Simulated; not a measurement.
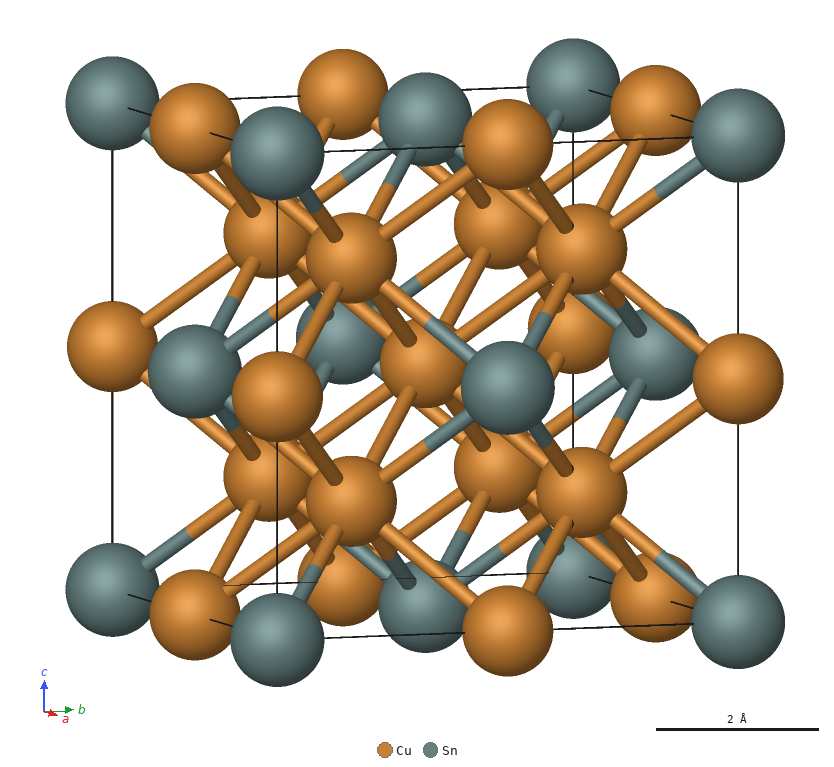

An orthographic ball-and-stick view of the structure, slightly off an axis. The edges of the conventional unit cell are marked. Cell: a = 6.05 Å, b = 6.05 Å, c = 6.05 Å, α = 90.00°, β = 90.00°, γ = 90.00°.

It derives from a structure listed in the Materials Project. Earlier steps of the study may have refined or changed the cell and positions. A calculation with the program used it as input.

**Describe the arrangement of the atoms.**

The formula is Cu₃Sn. The symmetry is that of Fm-3m (No. 225), on a face-centred cubic lattice. Its structure type: D0₃ (BiF₃ or Fe₃Al type). Content of the cell: 12 Cu, 4 Sn (Z = 4). The coordination shell of Sn holds eight Cu in a cubic arrangement at about 2.6 Å. Cu takes two kinds of site: 4b with eight Cu in a cubic arrangement at about 2.6 Å; 8c with four Cu and four Sn in a cubic arrangement (about 2.6 Å to Cu, 2.6 Å to Sn). The bonds build a three-dimensional framework.

Run with DFT PBEsol, scalar-relativistic, plane waves, PAW and these settings: a 420 eV plane-wave basis, k-points about 0.15 Å⁻¹ apart, Gaussian smearing of 0.1 eV, no spin polarisation.

**What is the electronic character?**

No gap: in this calculation bands cross the Fermi level.

**What are the atomic charges by Bader's partition?**

Cu -0.13 to -0.01 e; Sn +0.27 e.

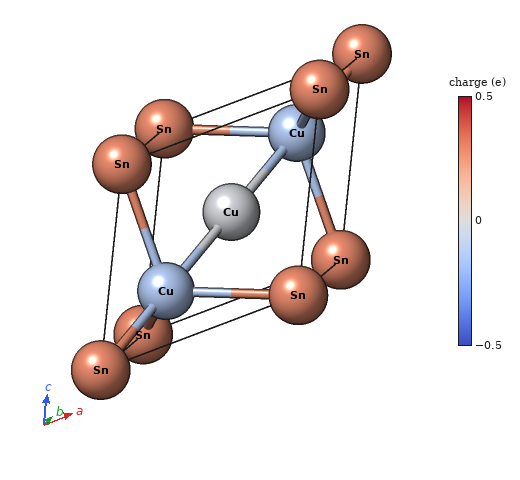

The atoms coloured by those charges. The run's cell of 4 atoms is drawn, so axes and origin can differ from the first picture.

**Is the structure relaxed at this level of theory?**

Yes. All forces vanish to within 0.01 eV/Å. The pressure is 0.0 GPa, close to zero.

Timing: the PBEsol single point behind this (4 atoms in its input) needed 63 s on one thread of Arm Neoverse V2, with a peak memory of 0.52 GiB. Command: `dft run input.yaml --threads 1 --pin off --max-ram 2560MiB --backend cpu --events-out ev --progress --plain --runs-dir out`. The host was shared, and the program was a development build.
